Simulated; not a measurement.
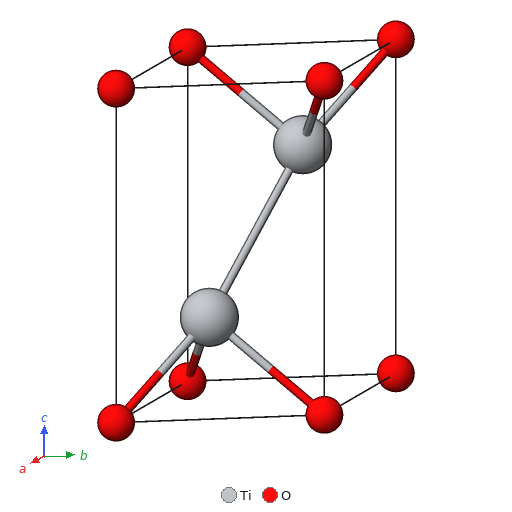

System: a slab cut from Ti₂O (slab content Ti₁₀O₅), space group P-3m1 (No. 164). The picture shows the bulk cell.

The given structure:
```
CELL_PARAMETERS angstrom
2.97900 0.00000 0.00000
-1.48950 2.57990 0.00000
0.00000 0.00000 4.80530
ATOMIC_POSITIONS crystal
Ti 0.66667 0.33333 0.26620
Ti 0.33333 0.66667 0.73380
O 0.00000 0.00000 0.00000
```

Method: spacing and rumpling of the atomic planes of a slab cut from the relaxed bulk cell along the Miller plane (conventional indices), bottom to top, after all atoms relax, plane waves with PAW datasets, Γ-centred k mesh. Level: PBE, no spin polarisation.

| setting | value |
| --- | --- |
| space group in which the indices count | 164 |
| Miller index h | 0 |
| Miller index k | 1 |
| Miller index l | 1 |
| top plane | O |
| bottom plane | Ti |
| planes | 15 |
| surface cell | (1, 1) |
| slab thickness as cut | 10.45 Å |
| vacuum | 15 Å |
| surface area | 16.25 Å² |
| surface a | 2.979 Å |
| surface b | 5.654 Å |
| surface angle | 105.3 ° |
| slab atoms | 15 |
| wave cutoff | 420 eV |
| k mesh | 12×7×1 |
| occupations | Gaussian |
| smearing width | 0.1 eV |
| boundary | dipole corrected |

What does the calculation give for the spacing change of each pair of planes? The cases: 1–2; 2–3; 3–4; 4–5; 5–6; 6–7; 7–8; 8–9; 9–10; 10–11; 11–12; 12–13; 13–14; 14–15.

The least value, −0.412 Å, is that of 13–14, and the largest, 0.316 Å, that of 12–13.

```
pair of planes  spacing change (Å)  spacing to next (Å)  content of the two planes
           1–2              -0.070                0.383                  Ti and Ti
           2–3              -0.025                0.886                   Ti and O
           3–4              -0.027                0.884                   O and Ti
           4–5              -0.015                0.437                  Ti and Ti
           5–6               0.042                0.952                   Ti and O
           6–7               0.000                0.910                   O and Ti
           7–8              -0.025                0.428                  Ti and Ti
           8–9               0.016                0.926                   Ti and O
          9–10               0.035                0.945                   O and Ti
         10–11              -0.050                0.402                  Ti and Ti
         11–12              -0.029                0.881                   Ti and O
         12–13               0.316                1.227                   O and Ti
         13–14              -0.412                0.041                  Ti and Ti
         14–15               0.029                0.939                   Ti and O
```

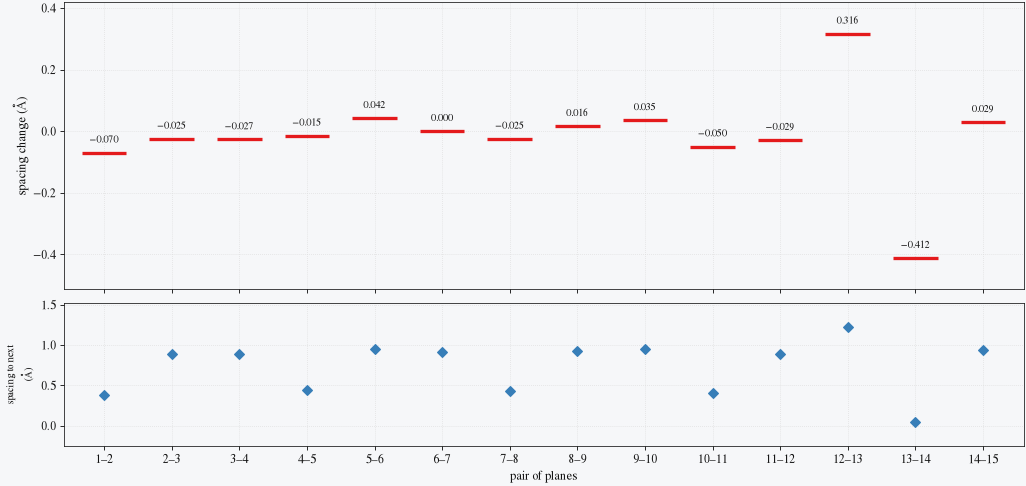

Limits of the calculation: k mesh lowers the symmetry; no spin polarisation, a magnetic state may lie lower; xc potential rough in thin density.

Wall times: PBE cell relaxation (3 atoms), 66 s on one thread; PBE single point (2 runs, 3 to 15 atoms), 4.9 s to 3.1 min each on 2 threads; PBE relaxation (15 atoms), 20 min on 2 threads. They ran on various Arm Neoverse and Intel Xeon processors. Launch command of the longest: `dft run input.yaml --threads 2 --pin off --max-ram 5120MiB --backend cpu --events-out ev --progress --plain --runs-dir out`. Each time covers all that its run computed. The hosts were shared, so the times are rough. The program was a development build.
